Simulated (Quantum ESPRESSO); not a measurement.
# Electronic-structure run, with input and output: CO$_{2}$ (part 1 of 3)

The run: band-structure run of CO$_{2}$ (I-42d, 6 atoms in the cell). Method and program: Kohn-Sham DFT of a periodic cell, LDA, GBRV 1.5 LDA, no spin polarisation (Quantum ESPRESSO 7.5).

The structure derives from a Materials Project entry.

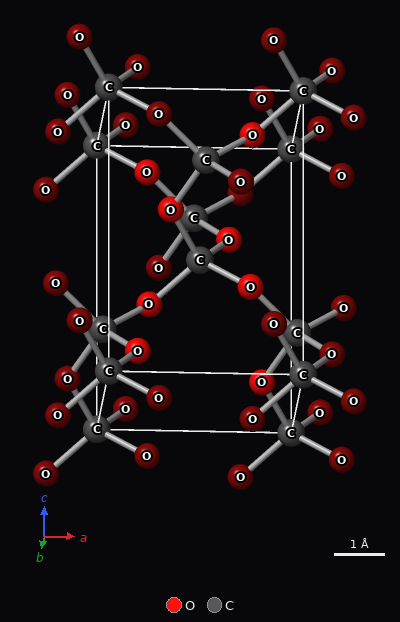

**Figure 1.** The input geometry (ball-and-stick view of the cell 2 times as large as that of the calculation, set on its symmetry axes, seen at an oblique angle; neighbours outside the cell are drawn fainter). An atom can appear more than once, as a periodic image.

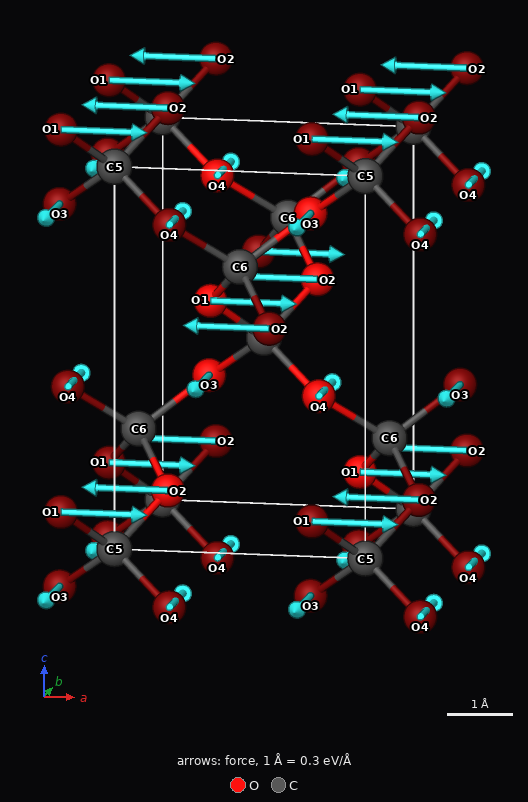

**Figure 2.** Forces on the atoms as teal arrows (ball-and-stick view of the cell 2 times as large as that of the calculation, set on its symmetry axes, seen slightly off an axis; neighbours outside the cell are drawn fainter; atoms are numbered from 1 in the order of the input). The largest act on all 4 O atoms (0.41 eV/Å). The geometry is not a stationary point of this energy.

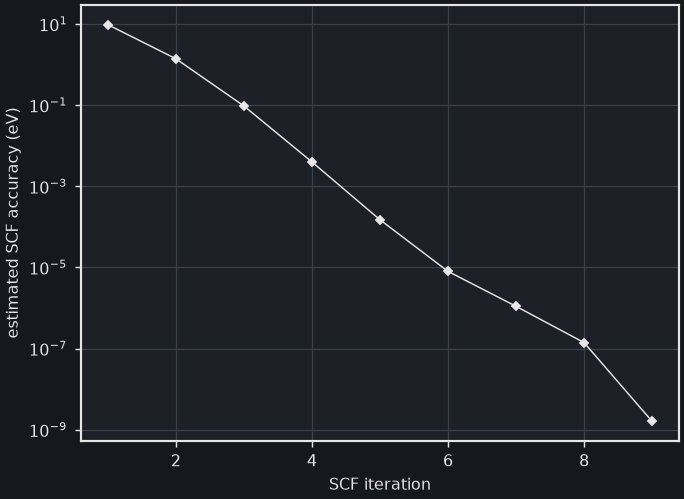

**Figure 3.** Convergence of the self-consistent field: estimated SCF accuracy against the iteration. The field takes 9 iterations in all.

The input that produced these results follows, with the program's output.

## Input file
```
&CONTROL
  calculation = 'scf'
  prefix = 'pwscf'
  outdir = './tmp'
  pseudo_dir = './pseudo'
  tprnfor = .true.
  tstress = .true.
  disk_io = 'low'
/
&SYSTEM
  ibrav = 0
  celldm(1) = 8
  nat = 6
  ntyp = 2
  ecutwfc = 45
  ecutrho = 360
  nbnd = 24
  occupations = 'smearing'
  smearing = 'fd'
  degauss = 0.00367493
/
&ELECTRONS
  conv_thr = 1.2d-09
  electron_maxstep = 120
  mixing_beta = 0.5
/
ATOMIC_SPECIES
O     15.9990 o_lda_v1.2.uspp.F.UPF
C     12.0110 c_lda_v1.2.uspp.F.UPF
CELL_PARAMETERS alat
 -0.4664616501130   0.4664616501130   0.7119680179672
  0.4664616501130  -0.4664616501130   0.7119680179672
  0.4664616501130   0.4664616501130  -0.7119680179672
ATOMIC_POSITIONS crystal
O      0.8750000000    0.9597980000    0.5847980000
O      0.3750000000    0.2902020000    0.4152020000
O      0.0402020000    0.6250000000    0.9152020000
O      0.7097980000    0.1250000000    0.0847980000
C      0.0000000000    0.0000000000    0.0000000000
C      0.7500000000    0.2500000000    0.5000000000
K_POINTS automatic
9 9 9 0 0 0
```

## File bands.in
```
&CONTROL
  calculation = 'bands'
  prefix = 'pwscf'
  outdir = './tmp'
  pseudo_dir = './pseudo'
  disk_io = 'low'
  verbosity = 'high'
/
&SYSTEM
  ibrav = 0
  celldm(1) = 8
  nat = 6
  ntyp = 2
  ecutwfc = 45
  ecutrho = 360
  nbnd = 24
  occupations = 'smearing'
  smearing = 'fd'
  degauss = 0.00367493
/
&ELECTRONS
  conv_thr = 1d-08
  electron_maxstep = 120
  mixing_beta = 0.5
  diago_full_acc = .true.
  startingwfc = 'random'
/
ATOMIC_SPECIES
O     15.9990 o_lda_v1.2.uspp.F.UPF
C     12.0110 c_lda_v1.2.uspp.F.UPF
CELL_PARAMETERS alat
 -0.4664616501130   0.4664616501130   0.7119680179672
  0.4664616501130  -0.4664616501130   0.7119680179672
  0.4664616501130   0.4664616501130  -0.7119680179672
ATOMIC_POSITIONS crystal
O      0.8750000000    0.9597980000    0.5847980000
O      0.3750000000    0.2902020000    0.4152020000
O      0.0402020000    0.6250000000    0.9152020000
O      0.7097980000    0.1250000000    0.0847980000
C      0.0000000000    0.0000000000    0.0000000000
C      0.7500000000    0.2500000000    0.5000000000
K_POINTS crystal
60
 0.0000000000  0.0000000000  0.0000000000 1
 0.0714285714 -0.0714285714  0.0000000000 1
 0.1428571429 -0.1428571429  0.0000000000 1
 0.2142857143 -0.2142857143  0.0000000000 1
 0.2857142857 -0.2857142857  0.0000000000 1
 0.3571428571 -0.3571428571  0.0000000000 1
 0.4285714286 -0.4285714286  0.0000000000 1
 0.5000000000 -0.5000000000  0.0000000000 1
 0.5000000000 -0.5000000000  0.0715417678 1
 0.5000000000 -0.5000000000  0.1430835357 1
 0.5000000000 -0.5000000000  0.2146253035 1
 0.4524375506 -0.4524375506  0.2621877529 1
 0.4048751012 -0.4048751012  0.3097502023 1
 0.3573126517 -0.3573126517  0.3573126517 1
 0.3126485703 -0.3126485703  0.3126485703 1
 0.2679844888 -0.2679844888  0.2679844888 1
 0.2233204073 -0.2233204073  0.2233204073 1
 0.1786563259 -0.1786563259  0.1786563259 1
 0.1339922444 -0.1339922444  0.1339922444 1
 0.0893281629 -0.0893281629  0.0893281629 1
 0.0446640815 -0.0446640815  0.0446640815 1
 0.0000000000  0.0000000000  0.0000000000 1
 0.0714285714  0.0714285714 -0.0714285714 1
 0.1428571429  0.1428571429 -0.1428571429 1
 0.2142857143  0.2142857143 -0.2142857143 1
 0.2857142857  0.2857142857 -0.2857142857 1
 0.3571428571  0.3571428571 -0.3571428571 1
 0.4285714286  0.4285714286 -0.4285714286 1
 0.5000000000  0.5000000000 -0.5000000000 1
 0.5475624494  0.4524375506 -0.4524375506 1
 0.5951248988  0.4048751012 -0.4048751012 1
 0.6426873483  0.3573126517 -0.3573126517 1
 0.6070155112  0.2679844888 -0.2679844888 1
 0.5713436741  0.1786563259 -0.1786563259 1
 0.5356718371  0.0893281629 -0.0893281629 1
 0.5000000000  0.0000000000  0.0000000000 1
 0.5416666667 -0.0416666667 -0.0416666667 1
 0.5833333333 -0.0833333333 -0.0833333333 1
 0.6250000000 -0.1250000000 -0.1250000000 1
 0.6666666667 -0.1666666667 -0.1666666667 1
 0.7083333333 -0.2083333333 -0.2083333333 1
 0.7500000000 -0.2500000000 -0.2500000000 1
 0.7558957828 -0.1725624494 -0.2916666667 1
 0.7617915655 -0.0951248988 -0.3333333333 1
 0.7676873483 -0.0176873483 -0.3750000000 1
 0.7735831310  0.0597502023 -0.4166666667 1
 0.7794789138  0.1371877529 -0.4583333333 1
 0.7853746965  0.2146253035 -0.5000000000 1
 0.7378122471  0.2621877529 -0.5000000000 1
 0.6902497977  0.3097502023 -0.5000000000 1
 0.6426873483  0.3573126517 -0.5000000000 1
 0.5951248988  0.4048751012 -0.5000000000 1
 0.5475624494  0.4524375506 -0.5000000000 1
 0.5000000000  0.5000000000 -0.5000000000 1
 0.5000000000 -0.5000000000  0.0000000000 1
 0.5500000000 -0.4500000000 -0.0500000000 1
 0.6000000000 -0.4000000000 -0.1000000000 1
 0.6500000000 -0.3500000000 -0.1500000000 1
 0.7000000000 -0.3000000000 -0.2000000000 1
 0.7500000000 -0.2500000000 -0.2500000000 1
```

Launched with:
```bash
OMP_NUM_THREADS=1 mpirun -n 2 pw.x -nk 2 -in pw.in > pw.out
OMP_NUM_THREADS=1 mpirun -n 2 pw.x -nk 2 -in bands.in > bands.out
```

## Log
```
This program is part of the open-source Quantum ESPRESSO suite
     for quantum simulation of materials; please cite
         "P. Giannozzi et al., J. Phys.:Condens. Matter 21 395502 (2009);
         "P. Giannozzi et al., J. Phys.:Condens. Matter 29 465901 (2017);
         "P. Giannozzi et al., J. Chem. Phys. 152 154105 (2020);
          URL
     in publications or presentations arising from this work. More details at

     Message from routine setup:
     using ibrav=0 with symmetry is DISCOURAGED, use correct ibrav instead

     K-points division:     npool     =       2
     Subspace diagonalization in iterative solution of the eigenvalue problem:
     a serial algorithm will be used

     G-vector sticks info
     --------------------
     sticks:   dense  smooth     PW     G-vecs:    dense   smooth      PW
     Sum        1721     863    277                36619    12897    2293

     Using Slab Decomposition

     bravais-lattice index     =            0
     lattice parameter (alat)  =       8.0000  a.u.
     unit-cell volume          =     317.2651 (a.u.)^3
     number of atoms/cell      =            6
     number of atomic types    =            2
     number of electrons       =        32.00
     number of Kohn-Sham states=           24
     kinetic-energy cutoff     =      45.0000  Ry
     charge density cutoff     =     360.0000  Ry
     scf convergence threshold =      1.2E-09
     mixing beta               =       0.5000
     number of iterations used =            8  plain     mixing
     Exchange-correlation= SLA  PZ   NOGX NOGC
                           (   1   1   0   0   0   0   0)

     celldm(1)=   8.000000  celldm(2)=   0.000000  celldm(3)=   0.000000
     celldm(4)=   0.000000  celldm(5)=   0.000000  celldm(6)=   0.000000

     crystal axes: (cart. coord. in units of alat)
               a(1) = (  -0.466462   0.466462   0.711968 )
               a(2) = (   0.466462  -0.466462   0.711968 )
               a(3) = (   0.466462   0.466462  -0.711968 )

     reciprocal axes: (cart. coord. in units 2 pi/alat)
               b(1) = (  0.000000  1.071899  0.702279 )
               b(2) = (  1.071899  0.000000  0.702279 )
               b(3) = (  1.071899  1.071899  0.000000 )

     PseudoPot. # 1 for O  read from file:
     o_lda_v1.2.uspp.F.UPF
     Pseudo is Ultrasoft + core correction, Zval =  6.0
     Generated by new atomic code, or converted to UPF format
     Using radial grid of  737 points,  5 beta functions with:
                l(1) =   0
                l(2) =   0
                l(3) =   1
                l(4) =   1
                l(5) =   2
     Q(r) pseudized with  8 coefficients,  rinner =    0.900   0.900   0.900
                                                       0.900   0.900

     PseudoPot. # 2 for C  read from file:
     c_lda_v1.2.uspp.F.UPF
     Pseudo is Ultrasoft + core correction, Zval =  4.0
     Generated by new atomic code, or converted to UPF format
     Using radial grid of  721 points,  4 beta functions with:
                l(1) =   0
                l(2) =   0
                l(3) =   1
                l(4) =   1
     Q(r) pseudized with  8 coefficients,  rinner =    1.100   1.100   1.100

     atomic species   valence    mass     pseudopotential
     O                 6.00    15.99900     O ( 1.00)
     C                 4.00    12.01100     C ( 1.00)

      8 Sym. Ops. (no inversion) found ( 4 have fractional translation)

   Cartesian axes

     site n.     atom                  positions (alat units)
         1        O      tau(   1) = (   0.3123409   0.2332308   0.8899600  )
         2        O      tau(   2) = (   0.1541208   0.2332308   0.1779920  )
         3        O      tau(   3) = (   0.6996925   0.1541208  -0.1779920  )
         4        O      tau(   4) = (  -0.2332308   0.3123409   0.5339760  )
         5        C      tau(   5) = (   0.0000000   0.0000000   0.0000000  )
         6        C      tau(   6) = (   0.0000000   0.4664617   0.3559840  )

     number of k points=    75  Fermi-Dirac smearing, width (Ry)=  0.0037
                       cart. coord. in units 2pi/alat
        k(    1) = (   0.0000000   0.0000000   0.0000000), wk =   0.0027435
        k(    2) = (   0.1190999   0.1190999   0.0000000), wk =   0.0109739
        k(    3) = (   0.2381999   0.2381999   0.0000000), wk =   0.0109739
        k(    4) = (   0.3572998   0.3572998   0.0000000), wk =   0.0109739
        k(    5) = (   0.4763998   0.4763998   0.0000000), wk =   0.0109739
        k(    6) = (   0.1190999   0.0000000   0.0780310), wk =   0.0219479
        k(    7) = (   0.2381999   0.1190999   0.0780310), wk =   0.0438957
        k(    8) = (   0.3572998   0.2381999   0.0780310), wk =   0.0438957
        k(    9) = (   0.4763998   0.3572998   0.0780310), wk =   0.0438957
        k(   10) = (   0.5954997   0.4763998   0.0780310), wk =   0.0219479
        k(   11) = (   0.2381999   0.0000000   0.1560619), wk =   0.0219479
        k(   12) = (   0.3572998   0.1190999   0.1560619), wk =   0.0438957
        k(   13) = (   0.4763998   0.2381999   0.1560619), wk =   0.0438957
        k(   14) = (   0.5954997   0.3572998   0.1560619), wk =   0.0438957
        k(   15) = (   0.1190999  -0.1190999   0.1560619), wk =   0.0219479
        k(   16) = (   0.3572998   0.0000000   0.2340929), wk =   0.0219479
        k(   17) = (   0.4763998   0.1190999   0.2340929), wk =   0.0438957
        k(   18) = (   0.5954997   0.2381999   0.2340929), wk =   0.0438957
        k(   19) = (   0.7145997   0.3572998   0.2340929), wk =   0.0219479
        k(   20) = (   0.1190999  -0.2381999   0.2340929), wk =   0.0438957
        k(   21) = (   0.4763998   0.0000000   0.3121239), wk =   0.0219479
        k(   22) = (   0.5954997   0.1190999   0.3121239), wk =   0.0438957
        k(   23) = (   0.7145997   0.2381999   0.3121239), wk =   0.0438957
        k(   24) = (   0.1190999  -0.3572998   0.3121239), wk =   0.0438957
        k(   25) = (   0.2381999  -0.2381999   0.3121239), wk =   0.0219479
        k(   26) = (   0.2381999   0.2381999   0.1560619), wk =   0.0219479
        k(   27) = (   0.3572998   0.3572998   0.1560619), wk =   0.0219479
        k(   28) = (   0.4763998   0.4763998   0.1560619), wk =   0.0219479
        k(   29) = (  -0.0000000  -0.0000000   0.1560619), wk =   0.0054870
        k(   30) = (   0.3572998   0.2381999   0.2340929), wk =   0.0438957
        k(   31) = (   0.4763998   0.3572998   0.2340929), wk =   0.0438957
        k(   32) = (   0.5954997   0.4763998   0.2340929), wk =   0.0219479
        k(   33) = (   0.0000000  -0.1190999   0.2340929), wk =   0.0219479
        k(   34) = (   0.4763998   0.2381999   0.3121239), wk =   0.0438957
        k(   35) = (   0.5954997   0.3572998   0.3121239), wk =   0.0438957
        k(   36) = (  -0.0000000  -0.2381999   0.3121239), wk =   0.0219479
        k(   37) = (   0.1190999  -0.1190999   0.3121239), wk =   0.0219479
        k(   38) = (   0.7145997   0.3572998   0.3901549), wk =   0.0219479
        k(   39) = (   0.0000000  -0.3572998   0.3901549), wk =   0.0219479
        k(   40) = (   0.1190999  -0.2381999   0.3901549), wk =   0.0438957
        k(   41) = (  -0.0000000   0.5954997  -0.2340929), wk =   0.0219479
        k(   42) = (  -0.9527995  -0.3572998  -0.2340929), wk =   0.0438957
        k(   43) = (  -0.8336996  -0.2381999  -0.2340929), wk =   0.0219479
        k(   44) = (  -0.0000000   0.4763998  -0.1560619), wk =   0.0219479
        k(   45) = (   0.1190999   0.5954997  -0.1560619), wk =   0.0438957
        k(   46) = (  -0.8336996  -0.3572998  -0.1560619), wk =   0.0438957
        k(   47) = (  -0.0000000   0.3572998  -0.0780310), wk =   0.0219479
        k(   48) = (   0.1190999   0.4763998  -0.0780310), wk =   0.0438957
        k(   49) = (   0.2381999   0.5954997  -0.0780310), wk =   0.0438957
        k(   50) = (  -0.7145997  -0.3572998  -0.0780310), wk =   0.0219479
        k(   51) = (  -0.0000000   0.2381999  -0.0000000), wk =   0.0109739
        k(   52) = (   0.1190999   0.3572998  -0.0000000), wk =   0.0219479
        k(   53) = (   0.2381999   0.4763998  -0.0000000), wk =   0.0219479
        k(   54) = (   0.3572998   0.5954997  -0.0000000), wk =   0.0219479
        k(   55) = (   0.4763998   0.4763998   0.3121239), wk =   0.0219479
```

Cost: a run of the LDA band structure behind this (6 atoms in its input) needed 25 s of wall time on 2 MPI ranks of Intel Xeon 6975P-C (Granite Rapids). The host was shared, so the time is rough.
